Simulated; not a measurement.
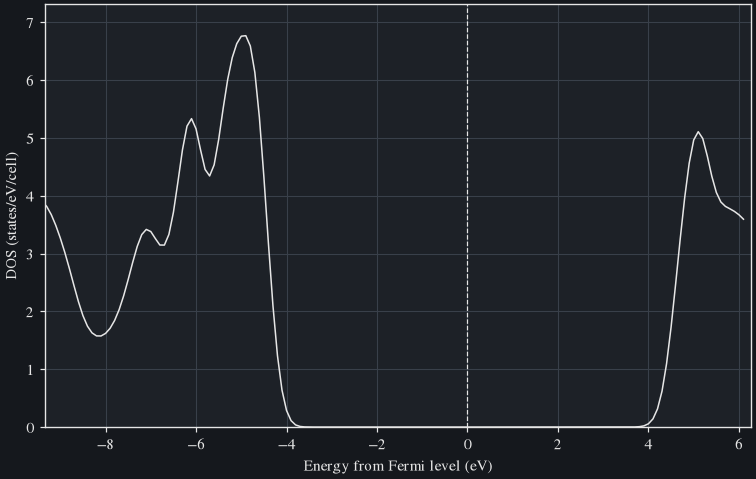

Density of states. Energies are counted from the Fermi level. The DOS curve is built from the levels of the k mesh with Gaussians 0.55 eV wide, which also blur the band edges; ripples of that width can come from the mesh.

Calculation on B2O3, space group Cmc2_1, 10 atoms in the primitive cell, relaxed with r2SCAN; a = 4.54 Å, b = 4.54 Å, c = 4.13 Å, α = 90.00°, β = 90.00°, γ = 61.19°.

Computed with an electronic-structure code: PBE, built-in PAW set, no spin polarisation, no spin-orbit coupling, 6×6×6 k mesh, 420 eV cutoff.

**Is there a gap at the Fermi level, and how wide?**

There is a gap; over the k points computed it is 8.65 eV (indirect; the smallest direct gap on the k mesh is 8.94 eV).

**Where is the tallest peak of the filled states in the window?**

Within the window shown, the tallest peak of the filled states lies 0.6 eV under the valence-band top, at about 6.8 states per eV and cell.

LDA, GGA and most meta-GGA functionals understate gaps. The cell is at 6 GPa in this functional. The usual form of B2O3 is a glass or trigonal α-B2O3.

Cost: the PBE band structure behind this (10 atoms in its input) needed 8.6 s (wall time) on 4 threads of Intel Xeon at 2.7 GHz. Command: `dft run input.yaml --threads 4 --pin off --max-ram 7372MiB --backend cpu --events-out ev --progress --plain --runs-dir out`. The host was shared, so the time is rough. The program was a development build.
